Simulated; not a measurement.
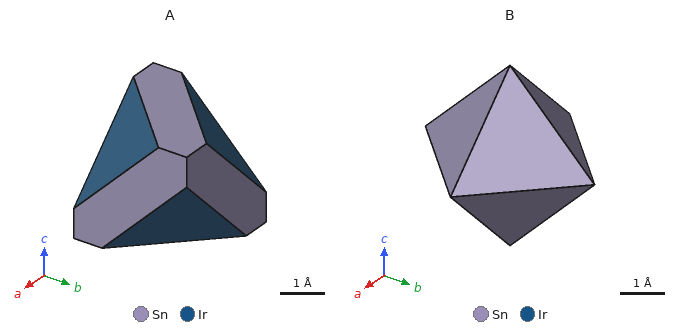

Computed Voronoi cells of the 2 sites of this structure, drawn to one scale and in one orientation; each face has the colour of the neighbour behind it.

Sn2Ir, space group Fm-3m (No. 225), a = 6.338 Å, b = 6.338 Å, c = 6.338 Å, α = 90.00°, β = 90.00°, γ = 90.00°

```json
{"site": "Sn", "Wyckoff": "8c", "x": "0.2500", "y": "0.7500", "z": "0.7500"}
{"site": "Ir", "Wyckoff": "4a", "x": "0.0000", "y": "0.0000", "z": "0.0000"}
```

Source: a calculation's input that goes back to an entry of the Crystallography Open Database (an earlier step may have relaxed or displaced it).

Question: Which cell belongs to which site?

Answer: A is Sn (10 faces above 1 % of the solid angle, 22.9 Å³, facing Sn 50 %, Ir 50 %); B is Ir (8 faces above 1 % of the solid angle, 17.9 Å³, facing only Sn).

The run behind this (3 atoms in its input) took 34 s (wall time) on one thread (processor not recorded). The program was a development build.
